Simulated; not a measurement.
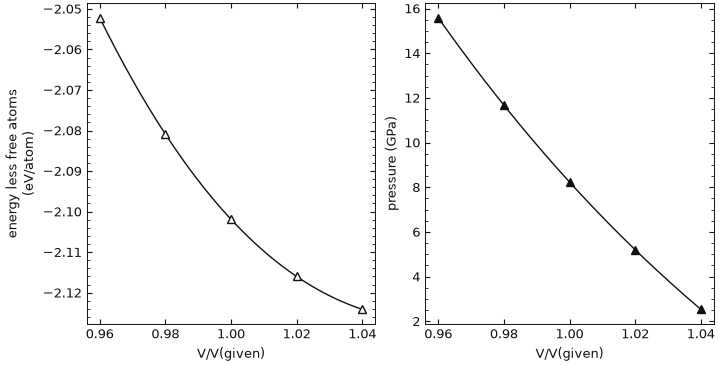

Computed with an electronic-structure code: periodic Kohn-Sham DFT of a crystal at fixed atoms, scaled to the stated factor times the given cell; pressure positive in compression, energy less spherical unpolarised free atoms. Level: PBE, no spin-orbit coupling.

```
           setting              value
            method  all-electron LAPW
        relativity             scalar
            k mesh            11×11×9
       occupations        Fermi–Dirac
    smearing width            0.05 eV
basis error target     0.5 (meV/atom)
           nucleus           Gaussian
```

Cell as given: a = 3.030 Å, b = 3.030 Å, c = 3.692 Å, α = 90.00°, β = 90.00°, γ = 90.00°; 2 atoms.

**Figure.** Energy less free atoms and pressure against V/V(given) for HgPd, space group P4/mmm (No. 123).

V(given) is 16.95 Å³/atom.

The energy less free atoms falls from −2.0522 eV/atom at V/V(given) 0.96 to −2.1241 eV/atom at 1.04. The pressure falls from 15.6 GPa at V/V(given) 0.96 to 2.5 GPa at 1.04.

Caveats: no spin-orbit coupling on heavy atoms; the volumes run don't bracket the minimum of the energy, so any equilibrium value is extrapolated; the atomic fractions, and in a volume scan the shape, are frozen while scaling, which makes layered, chain and framework solids too stiff.

Input of one of the runs behind the figure:
```
crystal:
  lattice:
    - [3.0299525574, 0.0, 0.0]
    - [0.0, 3.0299525574, 0.0]
    - [0.0, 0.0, 3.692]
  atoms:
    - { symbol: Hg, position: [0.0, 0.0, 0.0] }
    - { symbol: Pd, position: [0.5, 0.5, 0.5] }
kpoints:
  mp_grid: { grid: [11, 11, 9] }
  band_path:
    path:
      - [0.0, 0.0, 0.0]
      - [0.0, 0.5, 0.0]
      - [0.5, 0.5, 0.0]
      - [0.0, 0.0, 0.0]
      - [0.0, 0.0, 0.5]
      - [0.0, 0.5, 0.5]
      - [0.5, 0.5, 0.5]
      - [0.0, 0.0, 0.5]
      - [0.0, 0.5, 0.0]
    npoints: 14
scf:
  occupations: { method: fermi_dirac, width: 0.05 }
hamiltonian:
  xc: pbe
  pseudopotentials: { kind: all_electron, lapw: { basis_error: 0.0005 } }
output:
  forces: true
  stress: true
  eigenvalues: true
  fatbands: true
  populations: true
  dos: { projected: true, de: 0.2, e_range: [-14, 8] }
```

Run as:
```bash
dft run input.yaml --threads 1 --pin off --max-ram 2048MiB --backend cpu --events-out ev --progress --plain --runs-dir out
```

Cost: 5 timed runs behind this (inputs of 2 atoms) took 45 to 94 s of wall time each (median 54 s), on one thread (processor not recorded). The program was a development build.
